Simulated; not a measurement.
# What a change does: single-point calculation on W

System: W (Fm-3m, 1 atom in the cell).
Method of run A: Kohn-Sham DFT of a periodic cell, LDA, all-electron LAPW, scalar-relativistic, no spin polarisation.

The structure derives from an entry of the Crystallography Open Database. Text and figures count atoms from 1; the logs count them from 0 in places.

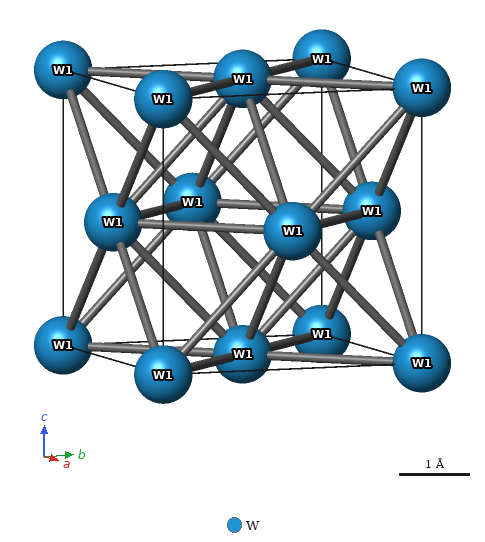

Fig. 1: The input geometry (ball-and-stick view of the cell 4 times as large as that of the calculation, set on its symmetry axes, seen slightly off an axis; atoms are numbered from 1 in the order of the input). Near neighbours in the crystal (not all of them lie inside the picture): W has 12 W at 2.81 Å.

## The input, run A
```yaml
crystal:
  lattice:
    - [0.0, 1.9885598007, 1.9885598007]
    - [1.9885598007, 0.0, 1.9885598007]
    - [1.9885598007, 1.9885598007, 0.0]
  atoms:
    - { symbol: W, position: [0.0, 0.0, 0.0] }
kpoints:
  mp_grid: { grid: [11, 11, 11] }
scf:
  occupations: { method: fermi_dirac, width: 0.05 }
hamiltonian:
  xc: lda
  pseudopotentials: { kind: all_electron, lapw: { basis_error: 0.001 } }
output:
  forces: true
  stress: true
  eigenvalues: true
```

Command:
```bash
dft run input.yaml --threads 1 --pin off --max-ram 3072MiB --backend cpu --events-out ev --progress --plain --runs-dir out
```

Hardware: 1 thread of Arm Neoverse V2, 24 GiB of memory available, shared host.

## Output, shortened to warnings, some set-up lines, iterations and results (run A)
```
Basis set: ecut = 267.1778389568402 eV, 169 PW (Γ), exchange–correlation at level 2
Symmetry: 48 space group operations
k-points: 56 of 1331
Initial density: superposition of atomic densities (chi_scale 0.1, normalization cell)
[...]
SCF iter   1: F=—  HF=-438947.138501 eV  |F-HF|=—  |Δ(HF+E_count)|=         —  Δρ=2.99e-2  dr2=7.15e-2  ethr=1.87e-4  ⟨swp⟩=2.9  Hψ=8155  notcnv=0
SCF iter   2: F=—  HF=-438946.958829 eV  |F-HF|=—  |Δ(HF+E_count)|=   1.80e-1  Δρ=1.55e-2  dr2=2.34e-2  ethr=1.87e-4  ⟨swp⟩=2.0  Hψ=4033  notcnv=0
SCF iter   3: F=—  HF=-438946.941998 eV  |F-HF|=—  |Δ(HF+E_count)|=   1.68e-2  Δρ=9.94e-3  dr2=1.07e-2  ethr=6.16e-5  ⟨swp⟩=2.0  Hψ=3820  notcnv=0
SCF iter   4: F=—  HF=-438946.937864 eV  |F-HF|=—  |Δ(HF+E_count)|=         —  Δρ=5.40e-3  dr2=3.64e-3  ethr=2.82e-5  ⟨swp⟩=2.0  Hψ=3819  notcnv=0
SCF iter   5: F=—  HF=-438946.937608 eV  |F-HF|=—  |Δ(HF+E_count)|=   2.56e-4  Δρ=1.33e-3  dr2=2.65e-4  ethr=7.00e-7  ⟨swp⟩=2.0  Hψ=6465  notcnv=0
SCF iter   6: F=—  HF=-438946.937614 eV  |F-HF|=—  |Δ(HF+E_count)|=   6.02e-6  Δρ=3.22e-4  dr2=1.41e-5  ethr=6.99e-7  ⟨swp⟩=2.0  Hψ=3820  notcnv=0
SCF iter   7: F=—  HF=-438946.937613 eV  |F-HF|=—  |Δ(HF+E_count)|=   7.06e-7  Δρ=8.66e-5  dr2=1.26e-6  ethr=3.72e-8  ⟨swp⟩=2.0  Hψ=3820  notcnv=0
SCF iter   8: F=-438946.937613 eV  HF=-438946.937613 eV  |F-HF|=1.36e-8  |Δ(HF+E_count)|=   2.18e-7  Δρ=2.08e-5  dr2=5.55e-8  ethr=3.32e-9  ⟨swp⟩=2.0  Hψ=3820  notcnv=0
SCF 1 converged in 8 iterations: F = -438946.937613 eV  dr2 = 5.55e-8
SCF converged after 8 iterations
Free energy (F): -438946.937613 eV
Harris-Foulkes:  -438946.937613 eV  (|F-HF|=1.36e-8)
Internal energy: -438946.929019 eV  (E = F + TS)
E sigma→0 (E₀):  -438946.933316 eV
Entropy (-TS):   -0.008594 eV (-8.594 meV/atom)
Fermi energy:    28.515061 eV
--- Per-component energies (eV) ---
  E_band       = -2012.614770
  E_kinetic    = 491467.727061
  E_xc         = -8576.622923
  E_electrostatic = -921838.033157  (all electrons and nuclei)
  E_smearing   = -0.008594  (= −TS)
  E_closure    = 0.000000  (closes the sum)
  E_atoms      = -438934.780873  (free atoms, spherical and without spin; not in F)
  Σ components = -438946.937613   (vs F -438946.937613, Δ=0.00e0)
  Basis errors (estimates in eV, not in F): energy 2.3e-4 per atom: plane waves 1.9e-4 (9.5e-5 summed), levels above the bands 6.3e-109, relativity 1.1e-8, radial functions 4.3e-5, core shells 1.1e-6; eigenvalues (radial functions only) 4.1e-6; not estimated: angular momenta, meshes, grids; target …
--- Forces (eV/Å), atoms counted from 1 ---
  atom   1  W      0.00000000     0.00000000    -0.00000000
  max |Σ_I F_I| component: 9.45e-32 eV/Å
--- Stress (GPa, compression-positive) ---
       -0.157657       0.000000       0.000000
        0.000000      -0.157657       0.000000
        0.000000       0.000000      -0.157657
  P = ⅓ Tr σ = -0.1577 GPa (-1.577 kbar)
```

For run B the input was changed thus:
```diff
-  xc: lda
+  xc: pbesol
```

What does this change do to the results?

The total energies belong to different methods, so their difference says nothing on which is more stable or more accurate. The pressure goes from −0.16 to 5.57 GPa. The functional changes from LDA to PBEsol. Along LDA, PBEsol, PBE and RPBE the binding weakens and the preferred volume grows, so the same cell is under more pressure with the later ones. The number of SCF iterations is the same.

## Output, shortened to warnings, some set-up lines, iterations and results (run B)
```
Basis set: ecut = 267.15596232210385 eV, 169 PW (Γ), exchange–correlation at level 2
Symmetry: 48 space group operations
k-points: 56 of 1331
Initial density: superposition of atomic densities (chi_scale 0.1, normalization cell)
[...]
SCF iter   1: F=—  HF=-439073.700672 eV  |F-HF|=—  |Δ(HF+E_count)|=         —  Δρ=3.09e-2  dr2=7.66e-2  ethr=2.00e-4  ⟨swp⟩=2.9  Hψ=8146  notcnv=0
SCF iter   2: F=—  HF=-439073.519369 eV  |F-HF|=—  |Δ(HF+E_count)|=   1.81e-1  Δρ=1.61e-2  dr2=2.50e-2  ethr=2.00e-4  ⟨swp⟩=2.0  Hψ=4033  notcnv=0
SCF iter   3: F=—  HF=-439073.502973 eV  |F-HF|=—  |Δ(HF+E_count)|=   1.64e-2  Δρ=1.02e-2  dr2=1.13e-2  ethr=6.59e-5  ⟨swp⟩=2.0  Hψ=3820  notcnv=0
SCF iter   4: F=—  HF=-439073.498651 eV  |F-HF|=—  |Δ(HF+E_count)|=         —  Δρ=5.57e-3  dr2=3.88e-3  ethr=2.96e-5  ⟨swp⟩=2.0  Hψ=3821  notcnv=0
SCF iter   5: F=—  HF=-439073.498428 eV  |F-HF|=—  |Δ(HF+E_count)|=   2.24e-4  Δρ=1.40e-3  dr2=2.97e-4  ethr=7.83e-7  ⟨swp⟩=2.0  Hψ=6461  notcnv=0
SCF iter   6: F=—  HF=-439073.498442 eV  |F-HF|=—  |Δ(HF+E_count)|=   1.42e-5  Δρ=3.38e-4  dr2=1.58e-5  ethr=7.83e-7  ⟨swp⟩=2.0  Hψ=3820  notcnv=0
SCF iter   7: F=—  HF=-439073.498441 eV  |F-HF|=—  |Δ(HF+E_count)|=   1.03e-6  Δρ=8.95e-5  dr2=1.34e-6  ethr=4.16e-8  ⟨swp⟩=2.0  Hψ=3820  notcnv=0
SCF iter   8: F=-439073.498441 eV  HF=-439073.498441 eV  |F-HF|=1.89e-8  |Δ(HF+E_count)|=   2.52e-7  Δρ=2.08e-5  dr2=5.64e-8  ethr=3.51e-9  ⟨swp⟩=2.0  Hψ=3820  notcnv=0
SCF 1 converged in 8 iterations: F = -439073.498441 eV  dr2 = 5.64e-8
SCF converged after 8 iterations
Free energy (F): -439073.498441 eV
Harris-Foulkes:  -439073.498441 eV  (|F-HF|=1.89e-8)
Internal energy: -439073.490420 eV  (E = F + TS)
E sigma→0 (E₀):  -439073.494430 eV
Entropy (-TS):   -0.008021 eV (-8.021 meV/atom)
Fermi energy:    28.716234 eV
--- Per-component energies (eV) ---
  E_band       = -2006.879171
  E_kinetic    = 491698.213151
  E_xc         = -8704.150557
  E_electrostatic = -922067.553014  (all electrons and nuclei)
  E_smearing   = -0.008021  (= −TS)
  E_closure    = 0.000000  (closes the sum)
  E_atoms      = -439061.712185  (free atoms, spherical and without spin; not in F)
  Σ components = -439073.498441   (vs F -439073.498441, Δ=0.00e0)
  Basis errors (estimates in eV, not in F): energy 2.2e-4 per atom: plane waves 1.8e-4 (9.4e-5 summed), levels above the bands 2.1e-108, relativity 5.7e-8, radial functions 3.4e-5, core shells 1.1e-6; eigenvalues (radial functions only) 4.1e-6; not estimated: angular momenta, meshes, grids; target …
--- Forces (eV/Å), atoms counted from 1 ---
  atom   1  W     -0.00000000     0.00000000     0.00000000
  max |Σ_I F_I| component: 2.05e-32 eV/Å
--- Stress (GPa, compression-positive) ---
        5.567976       0.000000       0.000000
        0.000000       5.567976       0.000000
        0.000000       0.000000       5.567976
  P = ⅓ Tr σ = 5.5680 GPa (55.680 kbar)
```

## The two runs side by side

```tsv
quantity	run A	run B
outcome	converged	converged
free energy per atom (eV)	−438946.9376	−439073.4984
energy per atom, smearing taken to zero (eV)	−438946.9333	−439073.4944
gap on the mesh (eV)	0.00	0.00
pressure (GPa)	−0.16	5.57
largest force (eV/Å)	0.000	0.000
SCF iterations	8	8
irreducible k-points	56	56
plane waves at Γ	169	169
wall time (shared host)	6.8 s	7.2 s
```

For both runs: Spin–orbit coupling is left out, which matters for W. For run B: The cell is under a pressure of 5.6 GPa at this level, so it is not at its volume of zero pressure.
